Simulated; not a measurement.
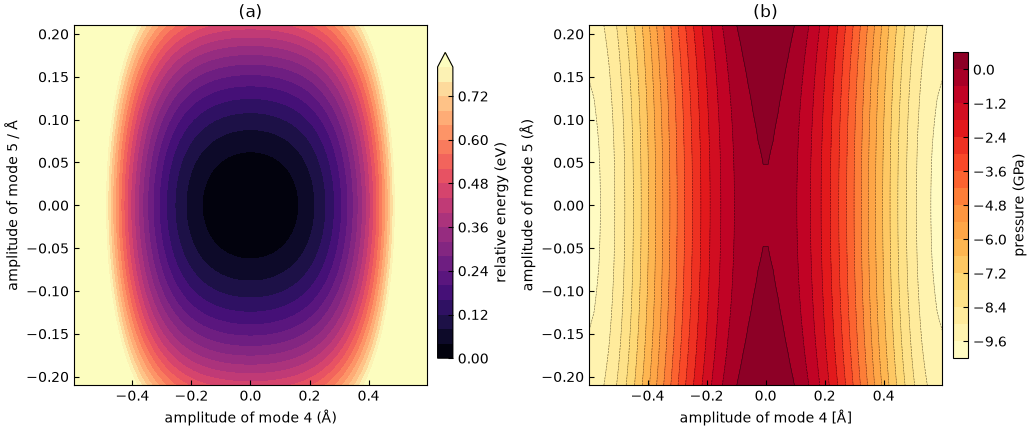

SnO₂ (P4_2/mnm, No. 136; 6 atoms in the cell). The energy is mapped over two normal modes frozen in (zone-centre modes of the 6-atom cell of this scan). The first coordinate is: amplitude of mode 4 (103 cm⁻¹), largest displacement; the second: amplitude of mode 5 (146 cm⁻¹), largest displacement. Nothing is relaxed (the cell and all other modes fixed). The scan uses an 11 × 11 grid; 36 points were computed and 85 follow by symmetry. Points are written as (first, second). Energies are in eV per cell, from the lowest grid point. All numbers below come from DFT LDA, scalar-relativistic, plane waves, PAW. Settings: cutoff 520 eV, k-mesh 6×6×8 in the order of the run's cell vectors, gaussian smearing 0.05 eV, no spin polarisation.

Panel (a) is the energy; panel (b) is the computed pressure, in GPa.

Drawn: filled contours, one colour for all values above the top of the scale. Between grid points the surface is interpolated.

**How does the pressure vary over the map, and what is it at the lowest grid point?**

It runs from −9.8 GPa at (−0.598 Å, 0.000 Å) to 0.5 GPa at (0.000 Å, −0.210 Å). At the lowest grid point, (0.000 Å, 0.000 Å), it is 0.0 GPa.

PAW datasets: the set soft_1.

The run behind this (6 atoms in its input) took 11 min (wall time) on 2 threads of Arm Neoverse N1. The command was `dft run input.yaml --threads 2 --pin off --max-ram 4096MiB --backend cpu --events-out ev --progress --plain --runs-dir out`. The host was shared, and the program was a development build.
